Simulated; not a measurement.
HgO2

The calculation's input:

```
crystal:
  lattice:
    - [2.8370040172, -2.2244290457, -0.4179189283]
    - [2.8370040172, 2.2244290457, -0.4179189283]
    - [-2.0378757826, 0.0, 4.0485233777]
  atoms:
    - { symbol: Hg, position: [0.0, 0.0, 0.0] }
    - { symbol: O, position: [0.448186414, 0.448186414, 0.3092854485] }
    - { symbol: O, position: [0.551813586, 0.551813586, 0.6907145515] }
basis:
  ecutwfc: 420
kpoints:
  mp_grid: { grid: [12, 12, 10] }
hamiltonian:
  xc: pbe
  dispersion: d3bj
scf:
  occupations: { method: gaussian, width: 0.01 }
output:
  forces: true
  stress: true
  eigenvalues: true
  write_density: true
  write_potential: true
  elf: true
  volumetric_format: npy
relax:
  adjacent_minimum: "off"
  f_tol: 0.005
  max_steps: 80
  cell: { stress_tol: 0.05 }
```

Run with:

```sh
dft run input.yaml --threads 4 --pin off --max-ram 7168MiB --backend cpu --events-out ev --progress --plain --runs-dir out
```

Below, planes, directions and counts refer to the conventional cell (a = 6.03 Å, b = 4.24 Å, c = 4.76 Å, α = 90.00°, β = 128.10°, γ = 90.00°).

The fields are those of the relaxed geometry.

Space group C2/m.

Level of theory: DFT PBE+D3(BJ), scalar-relativistic, plane waves, PAW.

Question: What will maps of the valence pseudo-density and electron localisation function show?

Answer: O–O (1.47 Å): ρ is about 1.8 e/Å³ halfway; the ELF peaks at about 0.70 between the atoms.
Hg–O (2.10 Å): ρ is about 0.76 e/Å³ halfway; the ELF peaks at about 0.85 in the valence shell of O, 0.6 Å from its nucleus, and drops to about 0.20 between the two atoms (no shared electron pair shows on this line).

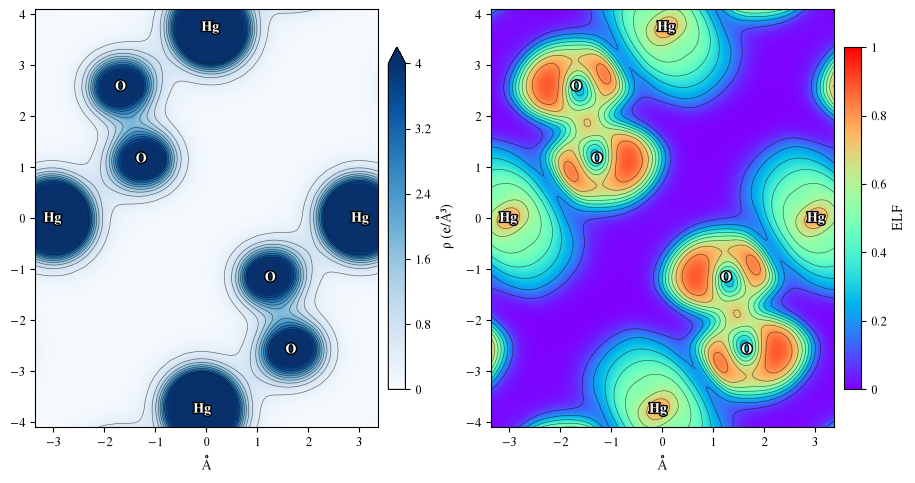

Computed valence pseudo-density and electron localisation function on the (010) plane of the conventional cell, in this order. 

Time and hardware: the PBE+D3(BJ) cell relaxation behind this (3 atoms in its input) took 89 s on 4 threads of Intel Xeon Platinum 8375C (Ice Lake), with a peak memory of 0.68 GiB. The host was shared, and the program was a development build.
